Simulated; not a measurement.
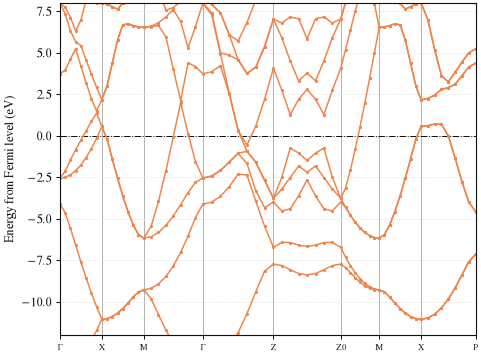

Band structure. Energies are counted from the Fermi level. The path runs straight from each named point to the next.

### Which system does the plot belong to?
A. Ge, space group I4_1/amd, 2 atoms in the cell; r2SCAN
B. LaSb, space group Fm-3m, 2 atoms in the cell; LDA
C. InP, space group F-43m (No. 216), 2 atoms in the cell; PBE+SOC
D. Pb, space group Fm-3m (No. 225), 1 atom in the cell; PBEsol

A. A metal: 4 bands cross the Fermi level along this path. Bands cross the Fermi level on Γ–X, X–M, M–Γ, Γ–Z, Z0–M, M–X and X–P, and not on Z–Z0. At M the nearest levels lie 6.18 eV below and 6.52 eV above the Fermi level.

Level of theory: DFT, r2SCAN, all-electron PAW with datasets made for the crystal, scalar-relativistic, no spin polarisation, 16×16×16 k mesh, 260 eV cutoff.

Time and hardware: 4 timed runs behind this needed 4.9 to 65 s of wall time each, on one thread of Arm Neoverse V1 or Arm Neoverse V2 (where recorded). Some hosts were shared, so the times are rough. The program was a development build.
